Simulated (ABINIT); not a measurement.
## Si: single-point calculation

- system: Si (4 atoms in the cell)
- method: Kohn-Sham DFT of a periodic cell, PBE, unnamed-code NC PBE, no spin polarisation (ABINIT 10.8.3)

The structure derives from a Materials Project entry.

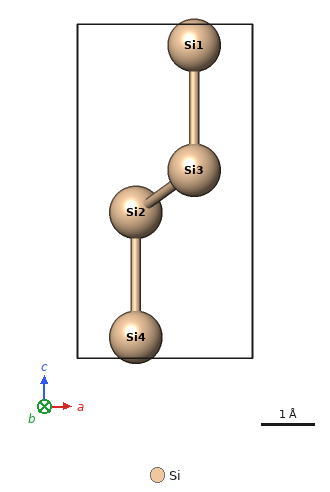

*The input geometry (ball-and-stick view of the cell of the calculation, along the b axis; atoms are numbered from 1 in the order of the input). An atom can appear more than once, as a periodic image.*

Near neighbours in the periodic cell (some may lie outside the picture): Si has 4 Si at 2.35 to 2.37 Å.

## Key numbers

- outcome: converged
- space group (tolerance 0.01 Å): P6₃/mmc (194)
- electrons treated: 16
- free energy: −460.4330 eV
- Fermi energy: 6.060 eV
- gap on the k-point mesh: 0.42 eV
- pressure: 1.37 GPa
- largest force (length of the vector): 0.006 eV/Å
- hardware: 1 thread of Arm Neoverse V1, 24 GiB of memory available, shared host
- wall time: 17 s
- peak memory: 0.07 GiB

## The input
```
# Pseudopotentials
pp_dirpath "./"
pseudos "Si.upf"

# Structure
acell 3*1.0 Angstrom
rprim
     3.8313174605     0.0000000000     0.0000000000
    -1.9156587303     3.3180182508     0.0000000000
     0.0000000000     0.0000000000     6.3326220002
ntypat 1
znucl 14
natom 4
typat 1 1 1 1
xred
     0.6666666667     0.3333333333     0.9369905000
     0.3333333333     0.6666666667     0.4369905000
     0.6666666667     0.3333333333     0.5630095000
     0.3333333333     0.6666666667     0.0630095000

# Plane-wave basis
ecut 18.0

# k points
kptopt 1
ngkpt 8 8 4
nshiftk 1
shiftk 0.0 0.0 0.0

# Exchange and correlation
ixc 11

# Bands and occupations
nband 12
occopt 3
tsmear 0.05 eV

# SCF cycle
nstep 100
tolvrs 1.0e-10

# Output
iomode 3
prtwf 0
prtden 0
prteig 0
prtebands 0
enunit 2
```

Run as:
```bash
abinit run.abi > log 2>&1
```

## What the program printed
```
.Version 10.8.3 of ABINIT
 Symmetries : space group P6_3/m m c (#194); Bravais hP (primitive hexag.)
================================================================================
 Values of the parameters that define the memory need of the present run
     intxc =       0    ionmov =       0      iscf =       7    lmnmax =       6
     lnmax =       6     mgfft =      48  mpssoang =       3    mqgrid =    3001
     natom =       4  nloc_mem =       1    nspden =       1   nspinor =       1
    nsppol =       1      nsym =      24    n1xccc =    2501    ntypat =       1
    occopt =       3   xclevel =       2
       mpw =        1994          nfft =       43200          nkpt =          30
================================================================================
================================================================================

--------------------------------------------------------------------------------
------------- Echo of variables that govern the present computation ------------
--------------------------------------------------------------------------------
 -outvars: echo values of preprocessed input variables --------
            acell      1.8897261259E+00  1.8897261259E+00  1.8897261259E+00 Bohr
              amu      2.80855000E+01
             ecut      1.80000000E+01 Hartree
           enunit           2
              ixc          11
         kptrlatt        8    0    0      0    8    0      0    0    4
          kptrlen      4.78676850E+01
            natom           4
            nband          12
            ngfft          30      30      48
             nkpt          30
            nstep         100
             nsym          24
           ntypat           1
           occopt           3
           prtden           0
        prtebands           0
           prteig           0
            prtwf           0
            rprim      3.8313174605E+00  0.0000000000E+00  0.0000000000E+00
                      -1.9156587303E+00  3.3180182508E+00  0.0000000000E+00
                       0.0000000000E+00  0.0000000000E+00  6.3326220002E+00
          spgroup         194
           tolvrs      1.00000000E-10
           tsmear      1.83746611E-03 Hartree
            typat      1  1  1  1
           xangst      1.9156587302E+00  1.1060060836E+00  5.9336066543E+00
                      -3.3333085900E-11  2.2120121672E+00  2.7672956542E+00
                       1.9156587302E+00  1.1060060836E+00  3.5653263460E+00
                      -3.3333085900E-11  2.2120121672E+00  3.9901534592E-01
            xcart      3.6200703508E+00  2.0900485916E+00  1.1212891515E+01
                      -6.2990403282E-11  4.1800971832E+00  5.2294308958E+00
                       3.6200703508E+00  2.0900485916E+00  6.7374903435E+00
                      -6.2990403282E-11  4.1800971832E+00  7.5402972383E-01
             xred      6.6666666667E-01  3.3333333333E-01  9.3699050000E-01
                       3.3333333333E-01  6.6666666667E-01  4.3699050000E-01
                       6.6666666667E-01  3.3333333333E-01  5.6300950000E-01
                       3.3333333333E-01  6.6666666667E-01  6.3009500000E-02
            znucl       14.00000

================================================================================

 chkinp: Checking input parameters for consistency.

================================================================================
== DATASET  1 ==================================================================

--- !DatasetInfo
iteration_state: {dtset: 1, }
dimensions: {natom: 4, nkpt: 30, mband: 12, nsppol: 1, nspinor: 1, nspden: 1, mpw: 1994, }
cutoff_energies: {ecut:  18.0, pawecutdg:  -1.0, }
electrons: {nelect:   1.60000000E+01, charge:   0.00000000E+00, occopt:   3.00000000E+00, tsmear:   1.83746611E-03, }
meta: {optdriver: 0, ionmov: 0, optcell: 0, iscf: 7, paral_kgb: 0, }
...

 Exchange-correlation functional for the present dataset will be:
  GGA: Perdew-Burke-Ernzerhof functional - ixc=11
  J.P.Perdew, K.Burke, M.Ernzerhof, PRL 77, 3865 (1996)

 Real(R)+Recip(G) space primitive vectors, cartesian coordinates (Bohr,Bohr^-1):
 R(1)=  7.2401407  0.0000000  0.0000000  G(1)=  0.1381189  0.0797430  0.0000000
 R(2)= -3.6200704  6.2701458  0.0000000  G(2)=  0.0000000  0.1594859  0.0000000
 R(3)=  0.0000000  0.0000000 11.9669212  G(3)=  0.0000000  0.0000000  0.0835637
 Unit cell volume ucvol=  5.4325918E+02 bohr^3
 Angles (23,13,12)=  9.00000000E+01  9.00000000E+01  1.20000000E+02 degrees

 getcut: wavevector=  0.0000  0.0000  0.0000  ngfft=  30  30  48
         ecut(hartree)=     18.000   => boxcut(ratio)=   2.10018

--- Pseudopotential description ------------------------------------------------
- pspini: atom type   1  psp file is ./Si.upf
12 -101130 2 -1 1510                          pspcod,pspxc,lmax,lloc,mmax
     nproj     2     2     2

   1.81754680E+02                                ecore*ucvol(ha*bohr**3)
--------------------------------------------------------------------------------

================================================================================

--- !BeginCycle
iteration_state: {dtset: 1, }
solver: {iscf: 7, nstep: 100, nline: 4, wfoptalg: 0, }
tolerances: {tolvrs: 1.00E-10, }
...

     iter   Etot(hartree)      deltaE(h)  residm     vres2
 ETOT  1  -16.908076814578    -1.691E+01 1.762E-02 1.078E+01
 ETOT  2  -16.920503193890    -1.243E-02 1.938E-03 3.338E-01
 ETOT  3  -16.920598943772    -9.575E-05 1.978E-03 7.724E-03
 ETOT  4  -16.920600007923    -1.064E-06 1.606E-03 6.500E-04
 ETOT  5  -16.920600087323    -7.940E-08 3.738E-04 1.296E-05
 ETOT  6  -16.920600088264    -9.411E-10 1.379E-04 1.856E-07
 ETOT  7  -16.920600088278    -1.488E-11 4.204E-05 3.380E-09
 ETOT  8  -16.920600088279    -2.558E-13 6.903E-05 6.652E-11

 At SCF step    8       vres2   =  6.65E-11 < tolvrs=  1.00E-10 =>converged.

 Cartesian components of stress tensor (hartree/bohr^3)
  sigma(1 1)= -4.70998864E-05  sigma(3 2)=  0.00000000E+00
  sigma(2 2)= -4.70998864E-05  sigma(3 1)=  0.00000000E+00
  sigma(3 3)= -4.59771692E-05  sigma(2 1)=  8.57037117E-15

--- !ResultsGS
iteration_state: {dtset: 1, }
comment   : Summary of ground state results
lattice_vectors:
- [  7.2401407,   0.0000000,   0.0000000, ]
- [ -3.6200704,   6.2701458,   0.0000000, ]
- [  0.0000000,   0.0000000,  11.9669212, ]
lattice_lengths: [   7.24014,    7.24014,   11.96692, ]
lattice_angles: [ 90.000,  90.000, 120.000, ] # degrees, (23, 13, 12)
lattice_volume:   5.4325918E+02
convergence: {deltae: -2.558E-13, res2:  6.652E-11, residm:  6.903E-05, diffor: null, }
etotal    :  -1.69206001E+01
entropy   :   0.00000000E+00
fermie    :   2.22693958E-01
cartesian_stress_tensor: # hartree/bohr^3
- [ -4.70998864E-05,   8.57037117E-15,   0.00000000E+00, ]
- [  8.57037117E-15,  -4.70998864E-05,   0.00000000E+00, ]
- [  0.00000000E+00,   0.00000000E+00,  -4.59771692E-05, ]
pressure_GPa:   1.3747E+00
xred      :
- [  6.6667E-01,   3.3333E-01,   9.3699E-01, Si]
- [  3.3333E-01,   6.6667E-01,   4.3699E-01, Si]
- [  6.6667E-01,   3.3333E-01,   5.6301E-01, Si]
- [  3.3333E-01,   6.6667E-01,   6.3010E-02, Si]
cartesian_forces: # hartree/bohr
- [  1.02273901E-28,   8.05198152E-29,   1.24492770E-04, ]
- [ -9.29762740E-30,  -1.55671643E-28,   1.24492770E-04, ]
- [ -1.76654921E-28,  -1.23463717E-28,  -1.24492770E-04, ]
- [  8.36786466E-29,   1.98615544E-28,  -1.24492770E-04, ]
force_length_stats: {min:   1.24492770E-04, max:   1.24492770E-04, mean:   1.24492770E-04, }
...

 Integrated electronic density in atomic spheres:
 ------------------------------------------------
 Atom  Sphere_radius  Integrated_density
    1        2.00000          1.78191293
    2        2.00000          1.78191293
    3        2.00000          1.78191293
    4        2.00000          1.78191293
================================================================================

 ----iterations are completed or convergence reached----

 Mean square residual over all n,k,spin=   46.286E-08; max=  69.032E-06
 reduced coordinates (array xred) for    4 atoms
       0.666666666667      0.333333333333      0.936990500000
       0.333333333333      0.666666666667      0.436990500000
       0.666666666667      0.333333333333      0.563009500000
       0.333333333333      0.666666666667      0.063009500000
 rms dE/dt=  8.6013E-04; max dE/dt=  1.4898E-03; dE/dt below (all hartree)
    1      -0.000000000000     -0.000000000000     -0.001489795168
    2      -0.000000000000      0.000000000000     -0.001489795168
    3       0.000000000000     -0.000000000000      0.001489795168
    4      -0.000000000000     -0.000000000000      0.001489795168

 cartesian coordinates (angstrom) at end:
    1      1.91565873023333     1.10600608360000     5.93360665427840
    2     -0.00000000003333     2.21201216720000     2.76729565417840
    3      1.91565873023333     1.10600608360000     3.56532634602160
    4     -0.00000000003333     2.21201216720000     0.39901534592160

 cartesian forces (hartree/bohr) at end:
    1      0.00000000000000     0.00000000000000     0.00012449276953
    2     -0.00000000000000    -0.00000000000000     0.00012449276953
    3     -0.00000000000000    -0.00000000000000    -0.00012449276953
    4      0.00000000000000     0.00000000000000    -0.00012449276953
 frms,max,avg= 7.1875934E-05 1.2449277E-04   0.000E+00  0.000E+00  0.000E+00 h/b

 cartesian forces (eV/Angstrom) at end:
    1      0.00000000000000     0.00000000000000     0.00640167559959
    2     -0.00000000000000    -0.00000000000000     0.00640167559959
    3     -0.00000000000000    -0.00000000000000    -0.00640167559959
    4      0.00000000000000     0.00000000000000    -0.00640167559959
 frms,max,avg= 3.6960091E-03 6.4016756E-03   0.000E+00  0.000E+00  0.000E+00 e/A
 length scales=  1.889726125908  1.889726125908  1.889726125908 bohr
              =  1.000000000000  1.000000000000  1.000000000000 angstroms
 Fermi (or HOMO) energy (hartree) =   0.22269   Average Vxc (hartree)=  -0.34053
 Eigenvalues (hartree) for nkpt=  30  k points:
 kpt#   1, nband= 12, wtk=  0.00391, kpt=  0.0000  0.0000  0.0000 (reduced coord)
  -0.23282   -0.14891   -0.04987    0.15967    0.15967    0.20260    0.21555    0.21555
   0.25310    0.28888    0.28888    0.30125
      occupation numbers for kpt#   1
   2.00000    2.00000    2.00000    2.00000    2.00000    1.99996    1.95991    1.95991
   0.00000    0.00000    0.00000    0.00000
 prteigrs : prtvol=0 or 1, do not print more k-points.

 Fermi (or HOMO) energy (eV) =   6.05981   Average Vxc (eV)=  -9.26631
 Eigenvalues (   eV  ) for nkpt=  30  k points:
 kpt#   1, nband= 12, wtk=  0.00391, kpt=  0.0000  0.0000  0.0000 (reduced coord)
  -6.33547   -4.05213   -1.35700    4.34473    4.34473    5.51315    5.86533    5.86533
   6.88712    7.86086    7.86086    8.19738
 prteigrs : prtvol=0 or 1, do not print more k-points.

--- !EnergyTerms
iteration_state     : {dtset: 1, }
comment             : Components of total free energy in Hartree
kinetic             :  6.12586492655278E+00
hartree             :  1.12053114282262E+00
xc                  : -6.17737820823948E+00
Ewald energy        : -1.67450768243342E+01
psp_core            :  3.34563475080442E-01
local_psp           : -4.73007928439967E+00
non_local_psp       :  3.15098097867545E+00
internal            : -1.69205937938421E+01
'-kT*entropy'       : -6.29443664082078E-06
total_energy        : -1.69206000882787E+01
total_energy_eV     : -4.60432984515933E+02
band_energy         :  3.27595813716664E-01
...

 Cartesian components of stress tensor (hartree/bohr^3)
  sigma(1 1)= -4.70998864E-05  sigma(3 2)=  0.00000000E+00
  sigma(2 2)= -4.70998864E-05  sigma(3 1)=  0.00000000E+00
  sigma(3 3)= -4.59771692E-05  sigma(2 1)=  8.57037117E-15

-Cartesian components of stress tensor (GPa)         [Pressure=  1.3747E+00 GPa]
- sigma(1 1)= -1.38572650E+00  sigma(3 2)=  0.00000000E+00
- sigma(2 2)= -1.38572650E+00  sigma(3 1)=  0.00000000E+00
- sigma(3 3)= -1.35269502E+00  sigma(2 1)=  2.52149025E-10

== END DATASET(S) ==============================================================
================================================================================

 -outvars: echo values of variables after computation  --------
            acell      1.8897261259E+00  1.8897261259E+00  1.8897261259E+00 Bohr
           etotal     -1.6920600088E+01
            fcart      1.0227390142E-28  8.0519815246E-29  1.2449276953E-04
                      -9.2976274014E-30 -1.5567164281E-28  1.2449276953E-04
                      -1.7665492063E-28 -1.2346371671E-28 -1.2449276953E-04
                       8.3678646613E-29  1.9861554427E-28 -1.2449276953E-04
            rprim      3.8313174605E+00  0.0000000000E+00  0.0000000000E+00
                      -1.9156587303E+00  3.3180182508E+00  0.0000000000E+00
                       0.0000000000E+00  0.0000000000E+00  6.3326220002E+00
           strten     -4.7099886416E-05 -4.7099886431E-05 -4.5977169173E-05
                       0.0000000000E+00  0.0000000000E+00  8.5703711709E-15
           xangst      1.9156587302E+00  1.1060060836E+00  5.9336066543E+00
                      -3.3333085900E-11  2.2120121672E+00  2.7672956542E+00
                       1.9156587302E+00  1.1060060836E+00  3.5653263460E+00
                      -3.3333085900E-11  2.2120121672E+00  3.9901534592E-01
             xred      6.6666666667E-01  3.3333333333E-01  9.3699050000E-01
                       3.3333333333E-01  6.6666666667E-01  4.3699050000E-01
                       6.6666666667E-01  3.3333333333E-01  5.6300950000E-01
                       3.3333333333E-01  6.6666666667E-01  6.3009500000E-02
 Calculation completed.
```
